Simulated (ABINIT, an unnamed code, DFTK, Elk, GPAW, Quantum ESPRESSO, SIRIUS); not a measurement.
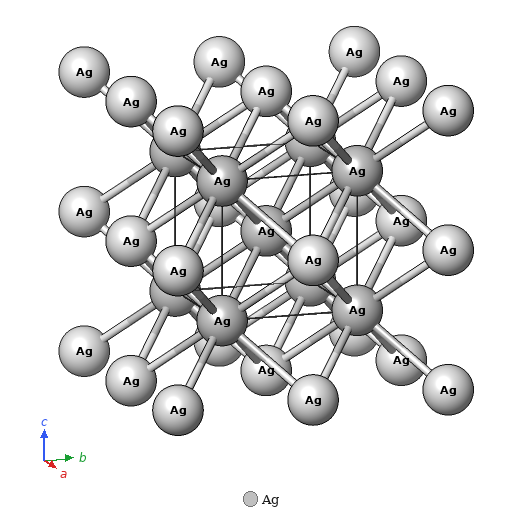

Ag, body-centred cubic (W type), space group Im-3m (No. 229), a = 3.311 Å, b = 3.311 Å, c = 3.311 Å, α = 90.00°, β = 90.00°, γ = 90.00° (18.15 Å³/atom). Crystal structure, ball-and-stick style, seen slightly off an axis. One conventional unit cell is framed, with atoms on its boundary repeated. Bonds that leave the box are completed with the atoms at their other ends, in fainter colours. The cell is a structure listed in the Materials Project. This isn't the form of Ag at room conditions, which is fcc.

The cell was scaled uniformly, at fixed shape and fractional positions, in eight programs or potential sets. Alike in all runs: functional PBE; k mesh 11 × 11 × 11 on the run's cell of 1 atom; occupations fermi-dirac, width 0.05 eV; no spin polarisation; no spin-orbit coupling.

Energies from DFTK (PseudoDojo 0.4.1 standard):

| volume (Å³/atom) | E − E(lowest point) (meV/atom) |
| --- | --- |
| 17.065 | 14.27 |
| 17.428 | 4.64 |
| 17.791 | 0.10 |
| 18.154 | 0.00 |
| 18.517 | 3.77 |
| 18.880 | 10.93 |
| 19.243 | 21.03 |

> What equilibrium volume and bulk modulus do these points give?

V0 = 17.98 Å³/atom (a0 = 3.301 Å), B0 = 90.3 GPa and B0′ = 5.7. V0 lies 1.0 % below the volume of the cell as given.

The same fit in all programs:

| program | V0 (Å³/atom) | a0 (Å) | B0 (GPa) | B0′ |
| --- | --- | --- | --- | --- |
| DFTK (PseudoDojo 0.4.1 standard) | 17.98 | 3.301 | 90.3 | 5.7 |
| SIRIUS (PseudoDojo 0.4.1 standard) | ? | ? | ? | ? |
| GPAW (PAW data 1.2.1) | 17.97 | 3.300 | 89.7 | 5.7 |
| Quantum ESPRESSO (SSSP 1.3 efficiency) | 17.95 | 3.299 | 90.1 | 5.7 |
| unnamed-code LAPW (all-electron) | 17.98 | 3.301 | 89.9 | 5.7 |
| unnamed code (unnamed-code PAW soft_1) | 18.00 | 3.302 | 90.0 | 5.7 |
| ABINIT (JTH PAW PBE v2.0) | 18.02 | 3.303 | 89.3 | 5.7 |
| Elk (all-electron) | 17.97 | 3.300 | 90.0 | 5.6 |

> Estimate the row of SIRIUS (PseudoDojo 0.4.1 standard).

V0 = 17.98 Å³/atom, a0 = 3.301 Å, B0 = 90.3 GPa and B0′ = 5.7. The other rows span 17.95 to 18.02 Å³/atom and 89.3 to 90.3 GPa.

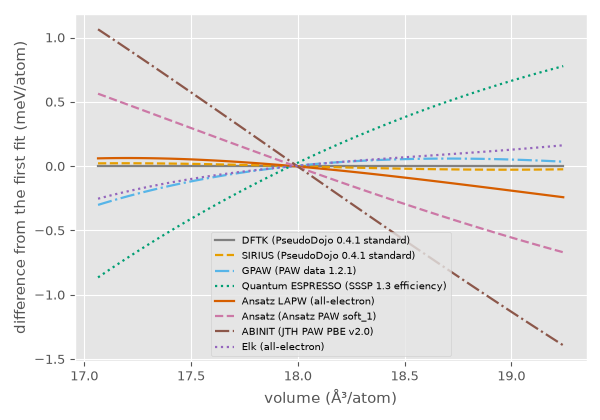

Each fitted curve, counted from its own minimum, less that of DFTK (PseudoDojo 0.4.1 standard). With one functional throughout, the spread comes from potentials, basis sets and numerical settings; B0′ is uncertain by a few tenths over so narrow a range.

Wall times: PBE equation of state in the unnamed code (2 runs), 6.3 to 41 s each on one thread. They ran on various Arm Neoverse and Intel Xeon processors. The hosts were shared, so the times are rough. The unnamed code was a development build. Quantum ESPRESSO was version 7.5.
